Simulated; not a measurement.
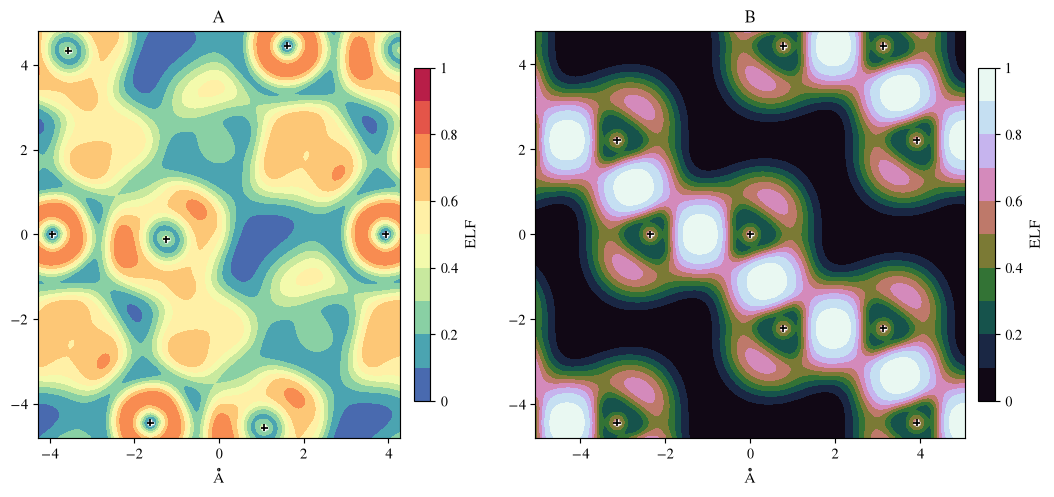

The electron localisation function of 2 systems, each on a plane through atoms (crosses mark nuclei in the plane).

Computed with an electronic-structure code, DFT PBEsol, scalar-relativistic, plane waves, PAW.

System 1: Si, the (100) plane of the calculation cell. Space group Fd-3m; a structure from a database of computed crystals, not necessarily the ambient phase.

```
CELL_PARAMETERS angstrom
-5.43383 -5.43383 5.43383
5.43383 -5.43383 -5.43383
5.43383 5.43383 5.43383
ATOMIC_POSITIONS crystal
Si 0.25000 0.75000 0.75000
Si 0.00000 0.75000 0.00000
Si 0.50000 0.50000 0.75000
Si 0.25000 0.50000 0.00000
Si 0.00000 0.50000 0.25000
Si 0.75000 0.75000 0.25000
Si 0.50000 0.75000 0.50000
Si 0.00000 0.00000 0.75000
Si 0.75000 0.25000 0.75000
Si 0.50000 0.25000 0.00000
Si 0.25000 0.25000 0.25000
Si 0.00000 0.25000 0.50000
Si 0.75000 0.50000 0.50000
Si 0.75000 0.00000 0.00000
Si 0.50000 0.00000 0.25000
Si 0.25000 0.00000 0.50000
Si 0.25000 0.75000 0.50000
Si 0.00000 0.75000 0.75000
Si 0.50000 0.50000 0.50000
Si 0.25000 0.50000 0.75000
Si 0.00000 0.50000 0.00000
Si 0.75000 0.75000 0.00000
Si 0.50000 0.75000 0.25000
Si 0.00000 0.00000 0.50000
Si 0.75000 0.25000 0.50000
Si 0.50000 0.25000 0.75000
Si 0.25000 0.25000 0.00000
Si 0.00000 0.25000 0.25000
Si 0.75000 0.50000 0.25000
Si 0.75000 0.00000 0.75000
Si 0.50000 0.00000 0.00000
Si 0.25000 0.00000 0.25000
```

System 2: NbAs2, the (110) plane of the conventional cell. Space group C2/m; computed pressure about −5 GPa in this cell.

```
Nb As
1.0
     9.43484    0.00000   -0.00297
     0.00000    3.41051    0.00000
    -3.86042    0.00000    6.85559
Nb As
4 8
Cartesian
  0.7238 0.0000 1.3421
  5.4412 1.7053 1.3406
  0.1332 1.7053 5.5120
  4.8507 0.0000 5.5106
  3.4105 0.0000 0.7311
  8.1280 1.7053 0.7296
  -2.5535 1.7053 6.1230
  2.1639 0.0000 6.1215
  1.5629 1.7053 3.2313
  6.2803 0.0000 3.2298
  -0.7059 0.0000 3.6228
  4.0115 1.7053 3.6213
```

Q: Match each panel to its system.

A: Panel A is system 2, NbAs2: the plane holds Nb and As. Nb–As (2.69 Å): the ELF is about 0.55 at the midpoint. Panel B is system 1, Si: the plane holds Si. Si–Si (2.35 Å): the ELF peaks at about 0.95 between the atoms, as expected for a shared electron pair.

Run times: of two timed runs behind this (PBEsol single point; inputs of 6 to 32 atoms), the shorter took 21 s of wall time and the longer 11 min, on 1 to 4 threads of Intel Xeon at 2.5 GHz (Skylake/Cascade Lake). Launch command of the longer: `dft run input.yaml --threads 1 --pin off --max-ram 2560MiB --backend cpu --events-out ev --progress --plain --runs-dir out`. The hosts were shared with other jobs. The program was a development build.
